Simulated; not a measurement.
## H: geometry relaxation (part 2 of 3)

H (P6₃/mmc, 4 atoms in the cell); DFT r2SCAN, scalar-relativistic, plane waves, PAW, no spin polarisation; cutoff 500 eV, 9×9×4 k-mesh, Gaussian smearing of 0.02 eV. The structure derives from a Materials Project entry. It belongs to a series of runs on one base structure; here: biaxial strain in the a-b plane, c and atoms relaxed: -2.0 %.

Geometry of the input (Å; fractional positions):
```
3.7993  0.0000  0.0000
-1.8997  3.2903  0.0000
0.0000  0.0000  5.4977
H  0.3333  0.6667  0.1817
H  0.6667  0.3333  0.6817
H  0.6667  0.3333  0.8183
H  0.3333  0.6667  0.3183
```

### The program's output, continued
```
SCF iter   1: F=—  HF=-63.771287 eV  |F-HF|=—  |Δ(HF+E_count)|=         —  Δρ=1.09e-4  dr2=7.01e-6  dr2_τ=5.17e-7  ethr=1.83e-7  ⟨swp⟩=2.0  Hψ=2336  notcnv=0
preconditioner: auto → none  [insulator: Δε(μ)=10.025 eV  Ē_g=13.535 eV  σ=0.020 eV  W_gap=1.00  n_scr=2 (ndim 8)  ℏωp=8.8 eV  f_vac=0.169  D(μ)=0.00/eV (n_scr^D=0)  ε∞_Penn≈1.4]
SCF iter   2: F=—  HF=-63.771279 eV  |F-HF|=—  |Δ(HF+E_count)|=   7.27e-6  Δρ=4.71e-5  dr2=1.26e-6  dr2_τ=5.79e-8  ethr=1.75e-7  ⟨swp⟩=2.1  Hψ=428  notcnv=0
SCF iter   3: F=—  HF=-63.771280 eV  |F-HF|=—  |Δ(HF+E_count)|=   1.16e-6  Δρ=5.34e-6  dr2=9.84e-9  dr2_τ=9.90e-10  ethr=3.15e-8  ⟨swp⟩=2.0  Hψ=288  notcnv=0
SCF iter   4: F=—  HF=-63.771280 eV  |F-HF|=—  |Δ(HF+E_count)|=   3.61e-8  Δρ=5.23e-7  dr2=9.40e-11  dr2_τ=1.04e-11  ethr=2.77e-11  ⟨swp⟩=7.9  Hψ=1326  notcnv=0
SCF iter   5: F=-63.771280 eV  HF=-63.771280 eV  |F-HF|=2.30e-11  |Δ(HF+E_count)|=  5.19e-10  Δρ=3.56e-8  dr2=4.46e-13  dr2_τ=1.14e-13  ethr=2.35e-12  ⟨swp⟩=3.7  Hψ=799  notcnv=0
SCF 8 converged in 5 iterations: F = -63.771280 eV  dr2 = 4.46e-13
relax step   8: F+E_penalty+E_count = -63.77128043 eV  Δ(F+E_penalty+E_count) = +1.448e-5 eV  max|allowed force component| = 2.011e-4 eV/Å  Δτ_max = 0.0004 Å  P = +0.007 GPa  Ω = 71.247 Å³  energy of the carried Pulay correction = -4.048e-4 eV  fix = [a, b, gamma]  reactions: a +0.011, b +0.011 GPa  (5 SCF iters, accepted)
Initial wavefunctions: pseudopotential atomic-orbital guess (no wavefunctions were taken with the density)
iter 1 solved again at ethr=8.82e-8 eV; its pass at ethr=3.10e-3 eV (dr2=3.53e-6 eV) is discarded
SCF iter   1: F=—  HF=-63.771264 eV  |F-HF|=—  |Δ(HF+E_count)|=         —  Δρ=1.17e-4  dr2=7.77e-7  dr2_τ=6.12e-7  ethr=8.82e-8  ⟨swp⟩=3.1  Hψ=2602  notcnv=0
preconditioner: auto → none  [insulator: Δε(μ)=10.028 eV  Ē_g=13.540 eV  σ=0.020 eV  W_gap=1.00  n_scr=2 (ndim 8)  ℏωp=8.8 eV  f_vac=0.167  D(μ)=0.00/eV (n_scr^D=0)  ε∞_Penn≈1.4]
SCF iter   2: F=—  HF=-63.771756 eV  |F-HF|=—  |Δ(HF+E_count)|=   4.93e-4  Δρ=5.85e-5  dr2=1.24e-7  dr2_τ=1.31e-6  ethr=1.94e-8  ⟨swp⟩=3.3  Hψ=506  notcnv=0
SCF iter   3: F=—  HF=-63.771795 eV  |F-HF|=—  |Δ(HF+E_count)|=   3.90e-5  Δρ=2.77e-5  dr2=4.49e-8  dr2_τ=2.81e-7  ethr=3.10e-9  ⟨swp⟩=2.0  Hψ=430  notcnv=0
SCF iter   4: F=—  HF=-63.771799 eV  |F-HF|=—  |Δ(HF+E_count)|=   3.63e-6  Δρ=9.66e-7  dr2=6.10e-10  dr2_τ=1.11e-10  ethr=1.12e-9  ⟨swp⟩=2.3  Hψ=448  notcnv=0
SCF iter   5: F=—  HF=-63.771799 eV  |F-HF|=—  |Δ(HF+E_count)|=   1.32e-8  Δρ=1.02e-7  dr2=1.07e-11  dr2_τ=6.96e-13  ethr=1.53e-11  ⟨swp⟩=2.0  Hψ=288  notcnv=0
SCF iter   6: F=-63.771799 eV  HF=-63.771799 eV  |F-HF|=7.48e-12  |Δ(HF+E_count)|=  1.29e-10  Δρ=2.16e-8  dr2=4.74e-13  dr2_τ=1.42e-14  ethr=1.00e-12  ⟨swp⟩=5.0  Hψ=612  notcnv=0
SCF 9 converged in 6 iterations: F = -63.771799 eV  dr2 = 4.74e-13
relax step   9: F+E_penalty+E_count = -63.77179873 eV  Δ(F+E_penalty+E_count) = -5.183e-4 eV  max|allowed force component| = 9.931e-4 eV/Å  Δτ_max = 0.0000 Å  P = +0.017 GPa  Ω = 71.247 Å³  fix = [a, b, gamma]  reactions: a +0.015, b +0.015 GPa  stress off target by 2.12e-2 GPa on what of the cell is left free  SCF on the basis re-selected at this cell (its energy is not comparable with the rows above)  (6 SCF iters)
basis re-selected at this cell: Δ(F+E_penalty+E_count) = -5.183e-4 eV, ΔP = +0.009 GPa vs the last step (what re-selecting the basis moved, of the pressure what is left beyond the Pulay correction that the steps carried, after the strain that the cell walked since its last selection, with what the two solves' SCF thresholds leave and, on support functions, any second-order correction that the steps lacked; it is no measure of the basis error at this ecutwfc). This SCF's stress stands 2.12e-2 GPa from its target on what of the cell is left free (relax.cell.stress_tol is 1.50e-2 GPa) and its largest allowed force component is 9.93e-4 eV/Å (relax.f_tol is 8.00e-3 eV/Å): not within both, so this SCF does not close the relaxation
Crystal: 4 atoms, lattice volume = 72.393 Å³
Basis set: ecut = 500 eV, 1785 PW (Γ), exchange–correlation on 120×120×180 points (64 copies of the dense FFT grid, shifted against one another)
iter 1 solved again at ethr=1.78e-5 eV; its pass at ethr=3.10e-3 eV (dr2=7.10e-4 eV) is discarded
SCF iter   1: F=—  HF=-63.771717 eV  |F-HF|=—  |Δ(HF+E_count)|=         —  Δρ=1.07e-3  dr2=6.69e-4  dr2_τ=5.99e-5  ethr=1.78e-5  ⟨swp⟩=1.4  Hψ=2382  notcnv=0
preconditioner: auto → none  [insulator: Δε(μ)=10.028 eV  Ē_g=13.508 eV  σ=0.020 eV  W_gap=1.00  n_scr=2 (ndim 8)  ℏωp=8.7 eV  f_vac=0.194  D(μ)=0.00/eV (n_scr^D=0)  ε∞_Penn≈1.4]
SCF iter   2: F=—  HF=-63.771518 eV  |F-HF|=—  |Δ(HF+E_count)|=   1.99e-4  Δρ=4.95e-4  dr2=1.29e-4  dr2_τ=7.05e-6  ethr=1.67e-5  ⟨swp⟩=2.0  Hψ=433  notcnv=0
SCF iter   3: F=—  HF=-63.771686 eV  |F-HF|=—  |Δ(HF+E_count)|=   1.68e-4  Δρ=5.47e-5  dr2=1.10e-6  dr2_τ=1.16e-7  ethr=3.23e-6  ⟨swp⟩=2.0  Hψ=432  notcnv=0
SCF iter   4: F=—  HF=-63.771691 eV  |F-HF|=—  |Δ(HF+E_count)|=   4.74e-6  Δρ=5.33e-6  dr2=9.97e-9  dr2_τ=1.23e-9  ethr=2.76e-8  ⟨swp⟩=2.0  Hψ=288  notcnv=0
SCF iter   5: F=-63.771691 eV  HF=-63.771691 eV  |F-HF|=1.38e-9  |Δ(HF+E_count)|=   5.13e-8  Δρ=3.57e-7  dr2=4.52e-11  dr2_τ=9.13e-12  ethr=2.80e-11  ⟨swp⟩=8.4  Hψ=1380  notcnv=0
SCF 10 converged in 5 iterations: F = -63.771691 eV  dr2 = 4.52e-11
relax step  10: F+E_penalty+E_count = -63.77169123 eV  Δ(F+E_penalty+E_count) = +1.075e-4 eV  max|allowed force component| = 5.345e-3 eV/Å  Δτ_max = 0.0057 Å  P = +0.019 GPa  Ω = 72.393 Å³  energy of the carried Pulay correction = -1.878e-4 eV  fix = [a, b, gamma]  reactions: a +0.017, b +0.017 GPa  (5 SCF iters, dr2 threshold 1.12e-9 eV, accepted)
Crystal: 4 atoms, lattice volume = 72.784 Å³
Basis set: ecut = 500 eV, 1821 PW (Γ), exchange–correlation on 120×120×180 points (64 copies of the dense FFT grid, shifted against one another)
iter 1 solved again at ethr=2.12e-6 eV; its pass at ethr=3.10e-3 eV (dr2=8.48e-5 eV) is discarded
SCF iter   1: F=—  HF=-63.771712 eV  |F-HF|=—  |Δ(HF+E_count)|=         —  Δρ=3.68e-4  dr2=8.01e-5  dr2_τ=6.83e-6  ethr=2.12e-6  ⟨swp⟩=1.4  Hψ=2383  notcnv=0
preconditioner: auto → none  [insulator: Δε(μ)=10.009 eV  Ē_g=13.497 eV  σ=0.020 eV  W_gap=1.00  n_scr=2 (ndim 8)  ℏωp=8.7 eV  f_vac=0.184  D(μ)=0.00/eV (n_scr^D=0)  ε∞_Penn≈1.4]
SCF iter   2: F=—  HF=-63.771612 eV  |F-HF|=—  |Δ(HF+E_count)|=   1.00e-4  Δρ=1.67e-4  dr2=1.50e-5  dr2_τ=7.93e-7  ethr=2.00e-6  ⟨swp⟩=2.0  Hψ=432  notcnv=0
SCF iter   3: F=—  HF=-63.771631 eV  |F-HF|=—  |Δ(HF+E_count)|=   1.89e-5  Δρ=1.92e-5  dr2=1.37e-7  dr2_τ=1.41e-8  ethr=3.76e-7  ⟨swp⟩=2.0  Hψ=406  notcnv=0
SCF iter   4: F=—  HF=-63.771632 eV  |F-HF|=—  |Δ(HF+E_count)|=   5.47e-7  Δρ=1.98e-6  dr2=1.39e-9  dr2_τ=1.57e-10  ethr=3.43e-9  ⟨swp⟩=2.0  Hψ=288  notcnv=0
SCF iter   5: F=-63.771632 eV  HF=-63.771632 eV  |F-HF|=2.36e-10  |Δ(HF+E_count)|=   5.14e-9  Δρ=1.26e-7  dr2=5.25e-12  dr2_τ=1.38e-12  ethr=3.14e-11  ⟨swp⟩=7.2  Hψ=1301  notcnv=0
SCF 11 converged in 5 iterations: F = -63.771632 eV  dr2 = 5.25e-12
  greatest PAW one-centre occupation: 0.375 electrons in one spin orbital (limit 2), on the H atom at site 2 (counted from 0), in its partial waves of l = 0
relax step  11: F+E_penalty+E_count = -63.77163157 eV  Δ(F+E_penalty+E_count) = +5.966e-5 eV  max|allowed force component| = 2.925e-3 eV/Å  Δτ_max = 0.0019 Å  P = +0.015 GPa  Ω = 72.784 Å³  energy of the carried Pulay correction = -2.546e-4 eV  fix = [a, b, gamma]  reactions: a +0.018, b +0.018 GPa  (5 SCF iters, dr2 threshold 1.26e-9 eV, accepted)
Crystal: 4 atoms, lattice volume = 72.822 Å³
iter 1 solved again at ethr=2.79e-8 eV; its pass at ethr=3.10e-3 eV (dr2=1.12e-6 eV) is discarded
SCF iter   1: F=—  HF=-63.771626 eV  |F-HF|=—  |Δ(HF+E_count)|=         —  Δρ=4.20e-5  dr2=1.08e-6  dr2_τ=7.39e-8  ethr=2.79e-8  ⟨swp⟩=1.9  Hψ=2309  notcnv=0
preconditioner: auto → none  [insulator: Δε(μ)=9.998 eV  Ē_g=13.492 eV  σ=0.020 eV  W_gap=1.00  n_scr=2 (ndim 8)  ℏωp=8.7 eV  f_vac=0.177  D(μ)=0.00/eV (n_scr^D=0)  ε∞_Penn≈1.4]
SCF iter   2: F=—  HF=-63.771625 eV  |F-HF|=—  |Δ(HF+E_count)|=   1.19e-6  Δρ=1.76e-5  dr2=1.86e-7  dr2_τ=8.19e-9  ethr=2.69e-8  ⟨swp⟩=2.2  Hψ=299  notcnv=0
SCF iter   3: F=—  HF=-63.771625 eV  |F-HF|=—  |Δ(HF+E_count)|=   1.41e-7  Δρ=1.95e-6  dr2=1.37e-9  dr2_τ=1.30e-10  ethr=4.64e-9  ⟨swp⟩=2.0  Hψ=288  notcnv=0
SCF iter   4: F=—  HF=-63.771625 eV  |F-HF|=—  |Δ(HF+E_count)|=   4.96e-9  Δρ=1.98e-7  dr2=1.41e-11  dr2_τ=1.45e-12  ethr=3.41e-11  ⟨swp⟩=2.0  Hψ=288  notcnv=0
SCF iter   5: F=-63.771625 eV  HF=-63.771625 eV  |F-HF|=3.59e-12  |Δ(HF+E_count)|=  7.18e-11  Δρ=1.38e-8  dr2=5.25e-14  dr2_τ=1.89e-14  ethr=1.00e-12  ⟨swp⟩=5.0  Hψ=612  notcnv=0
SCF 12 converged in 5 iterations: F = -63.771625 eV  dr2 = 5.25e-14
relax step  12: F+E_penalty+E_count = -63.77162526 eV  Δ(F+E_penalty+E_count) = +6.302e-6 eV  max|allowed force component| = 1.514e-4 eV/Å  Δτ_max = 0.0001 Å  P = +0.012 GPa  Ω = 72.822 Å³  energy of the carried Pulay correction = -2.612e-4 eV  fix = [a, b, gamma]  reactions: a +0.018, b +0.018 GPa  (5 SCF iters, accepted)
iter 1 solved again at ethr=9.57e-8 eV; its pass at ethr=3.10e-3 eV (dr2=3.83e-6 eV) is discarded
SCF iter   1: F=—  HF=-63.771212 eV  |F-HF|=—  |Δ(HF+E_count)|=         —  Δρ=8.50e-5  dr2=3.79e-7  dr2_τ=2.04e-7  ethr=9.57e-8  ⟨swp⟩=3.0  Hψ=2623  notcnv=0
preconditioner: auto → none  [insulator: Δε(μ)=9.997 eV  Ē_g=13.492 eV  σ=0.020 eV  W_gap=1.00  n_scr=2 (ndim 8)  ℏωp=8.7 eV  f_vac=0.176  D(μ)=0.00/eV (n_scr^D=0)  ε∞_Penn≈1.4]
SCF iter   2: F=—  HF=-63.771820 eV  |F-HF|=—  |Δ(HF+E_count)|=   6.07e-4  Δρ=4.26e-5  dr2=6.46e-8  dr2_τ=7.78e-7  ethr=9.48e-9  ⟨swp⟩=3.2  Hψ=504  notcnv=0
SCF iter   3: F=—  HF=-63.771899 eV  |F-HF|=—  |Δ(HF+E_count)|=   7.95e-5  Δρ=2.20e-5  dr2=2.56e-8  dr2_τ=2.00e-7  ethr=1.62e-9  ⟨swp⟩=2.1  Hψ=435  notcnv=0
SCF iter   4: F=—  HF=-63.771920 eV  |F-HF|=—  |Δ(HF+E_count)|=   2.11e-5  Δρ=6.18e-7  dr2=1.58e-10  dr2_τ=4.20e-11  ethr=6.41e-10  ⟨swp⟩=2.5  Hψ=467  notcnv=0
SCF iter   5: F=-63.771920 eV  HF=-63.771920 eV  |F-HF|=5.90e-11  |Δ(HF+E_count)|=   6.92e-9  Δρ=6.31e-8  dr2=2.78e-12  dr2_τ=4.08e-13  ethr=1.00e-12  ⟨swp⟩=4.0  Hψ=828  notcnv=0
SCF 13 converged in 5 iterations: F = -63.771920 eV  dr2 = 2.78e-12
relax step  13: F+E_penalty+E_count = -63.77192028 eV  Δ(F+E_penalty+E_count) = -2.950e-4 eV  max|allowed force component| = 3.543e-4 eV/Å  Δτ_max = 0.0000 Å  P = +0.014 GPa  Ω = 72.822 Å³  fix = [a, b, gamma]  reactions: a +0.017, b +0.017 GPa  stress off target by 8.28e-3 GPa on what of the cell is left free  SCF on the basis re-selected at this cell (its energy is not comparable with the rows above)  (5 SCF iters)
```

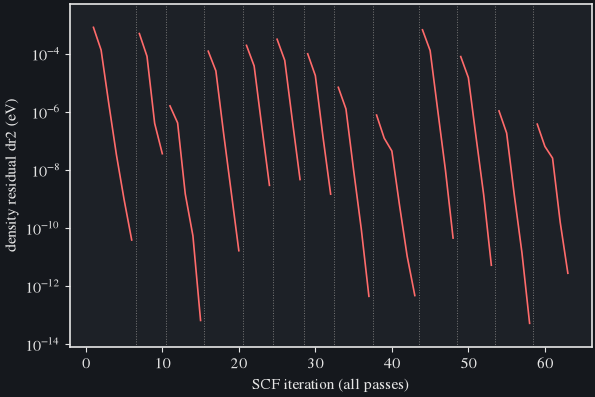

Figure 1. Convergence of the self-consistent field: density residual dr2 against the SCF iteration. The dotted lines part the SCF passes of the relaxation: geometry steps, rejected trials and re-solves on a re-selected basis. The 13 passes take 4 to 6 iterations each, 63 in all.

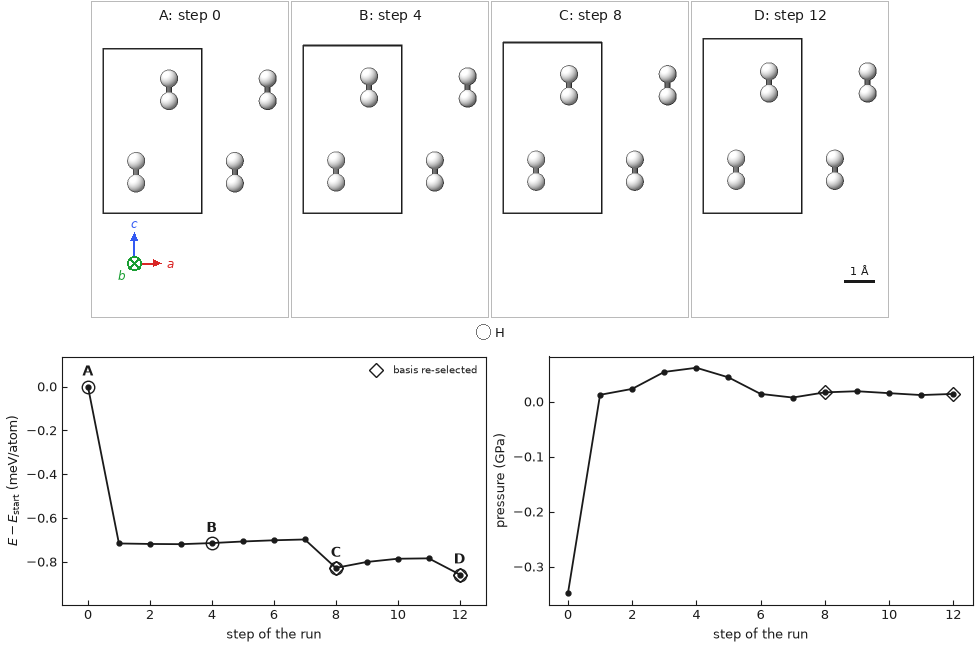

Figure 2. Frames of the relaxation (ball-and-stick view of the cell of the calculation, repeated 2 × 1 × 1, along the b axis) above the curves, on which the letters mark them (the first geometry is step 0 here and step 1 in the log).

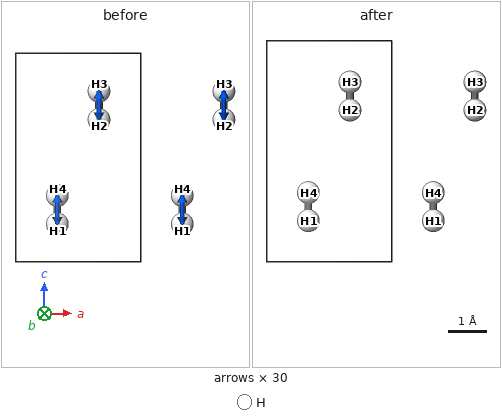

Figure 3. Before (left) and after (right) the relaxation, at one scale (ball-and-stick view of the cell of the calculation, repeated 2 × 1 × 1, along the b axis). The blue arrows give the displacements (without the part carried along by the change of the cell), magnified 30 times. The largest moves relative to the cell, 0.027 Å, are those of H1, H2, H3 and H4. The drawn cell changes as follows: a = b stay at 3.799 Å, c 5.498 → 5.825 Å (+6.0 %); the volume changes by +6.0 %. Among the contacts that change: H1–H4 0.751 → 0.742 Å. The space group stays P6_3/mmc (No. 194). After 10 geometry steps the energy has fallen by 0.8 meV per atom. Largest force component: 0.32 eV/Å at the start, 0.00035 eV/Å at the end. Pressure: −0.35 GPa at the start and 0.01 GPa at the end. The energy change given includes the shifts at the re-selections in mid-walk, which come without any move. A last SCF at the same geometry on a re-selected plane-wave basis shifts the energy by −0.1 meV per atom. (Atoms are counted from 1 in the order of the input.)

The r2SCAN cell relaxation behind this (4 atoms in its input) needed 28 s of wall time on one thread of Arm Neoverse V2, with a peak memory of 0.31 GiB. Command: `dft run input.yaml --threads 1 --pin off --max-ram 2560MiB --backend cpu --events-out ev --progress --plain --runs-dir out`. The host was shared, and the program was a development build.
